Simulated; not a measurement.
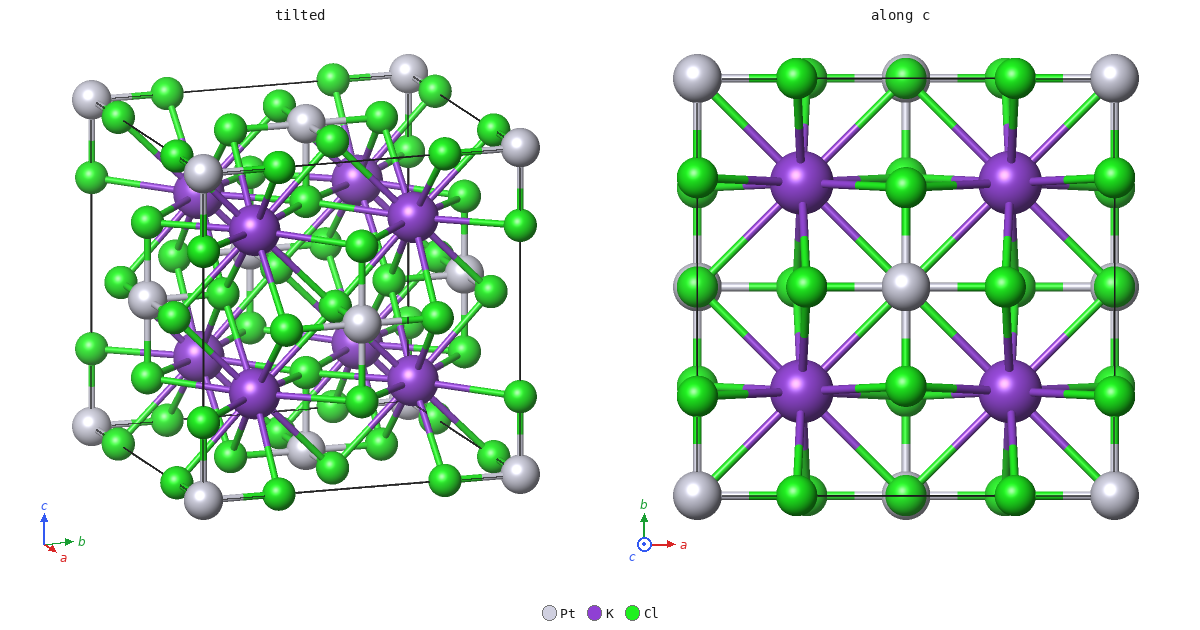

View slightly off an axis and along the c axis, drawn as a ball-and-stick model. Lines trace the edges of the conventional unit cell. Cell: a = 9.80 Å, b = 9.80 Å, c = 9.80 Å, α = 90.00°, β = 90.00°, γ = 90.00°.

The starting point was a measured structure from the Crystallography Open Database, scaled to 103.2 % of the listed volume. The final geometry of a relaxation with the program, DFT, PAW plane waves, r2SCAN is shown.

**Write a short crystallographic description.**

The material is K2PtCl6. The lattice is face-centred cubic and the space group Fm-3m (No. 225). Cell content 8 K, 4 Pt, 24 Cl; Z = 4. Pt is surrounded by six Cl in an octahedral arrangement at about 2.3 Å. The coordination shell of K holds twelve Cl in a cuboctahedral arrangement at about 3.5 Å. The neighbours of Cl are four K and one Pt in a distorted square pyramidal arrangement (about 3.5 Å to K, 2.3 Å to Pt). With all bonds counted the structure is a three-dimensional framework. Leaving out the bonds to K, what remains is separate PtCl6 groups.

Level of theory and settings: DFT, PAW plane waves, r2SCAN, a basis cut at 500 eV, k-points about 0.18 Å⁻¹ apart, Fermi-Dirac smearing of 0.05 eV, no spin polarisation.

**Predict the gap.**

A semiconductor at this level, with a gap of 2.05 eV on the k-mesh.

**List the Bader charges.**

K +0.89 e; Pt +1.07 e; Cl -0.48 e.

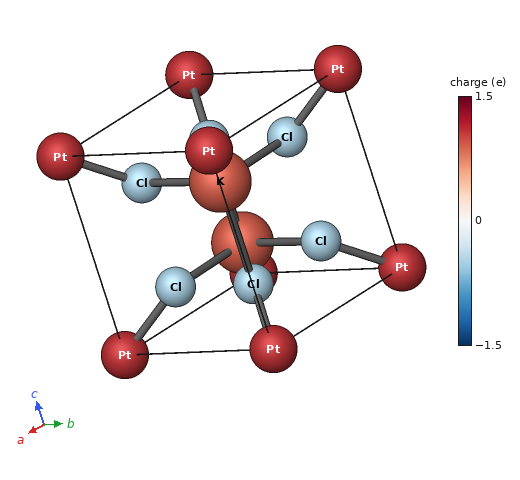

The atoms coloured by those charges. The run's cell of 9 atoms is drawn, so axes and origin can differ from the first picture.

**Can this geometry be taken as optimised?**

Yes. The largest force is 0.01 eV/Å. The pressure is 0.0 GPa, close to zero.

Time and hardware: the run behind this (9 atoms in its input) needed 2.8 min of wall time on 2 threads of Arm Neoverse N1, with a peak memory of 1.3 GiB. The command was `dft run input.yaml --threads 2 --pin off --max-ram 3584MiB --backend cpu --events-out ev --progress --plain --runs-dir out`. The host was shared, and the program was a development build.
